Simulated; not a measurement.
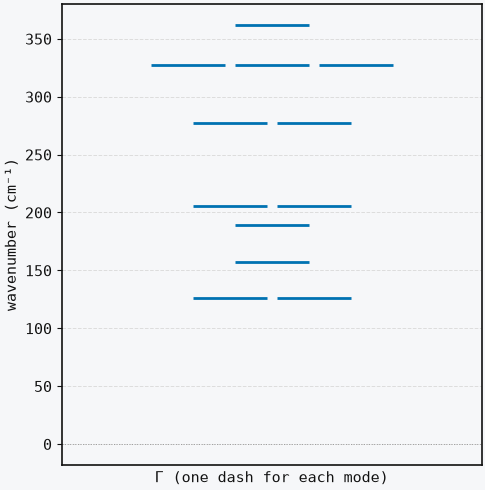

The picture above shows the zone-centre optical phonon frequencies (the three acoustic modes are left out).

Method: harmonic phonon frequencies at the zone centre with atoms at rest in the given cell, without the long-range term of polar modes, the three translations left out, imaginary frequencies are negative; plane waves with PAW datasets, Γ-centred k mesh. Level: LDA, no spin polarisation.

Q: For which of these solids was it computed?
A. Al₃Cu₂, P-3m1 (No. 164), 14.1 Å³/atom
B. SiO₂, I-42d (No. 122), 14.4 Å³/atom
C. Al₂Ru, Fddd (No. 70), 13.7 Å³/atom

A: A, Al₃Cu₂: modes from 126.5 to 361.9 cm⁻¹. The others give: SiO₂, modes from 144.1 to 1112.9 cm⁻¹; Al₂Ru, modes from 129.1 to 462.7 cm⁻¹.

For Al₂Ru, limits of the calculation: a crossing between the sampled k points may be missed.

For Al₃Cu₂, limits of the calculation: metal sensitive to the k mesh.

Timing: 3 timed runs behind this (LDA phonon) took 2.3 to 5 min of wall time each, on 2 threads of various AMD EPYC and Arm Neoverse processors. The hosts were shared, and the program was a development build.
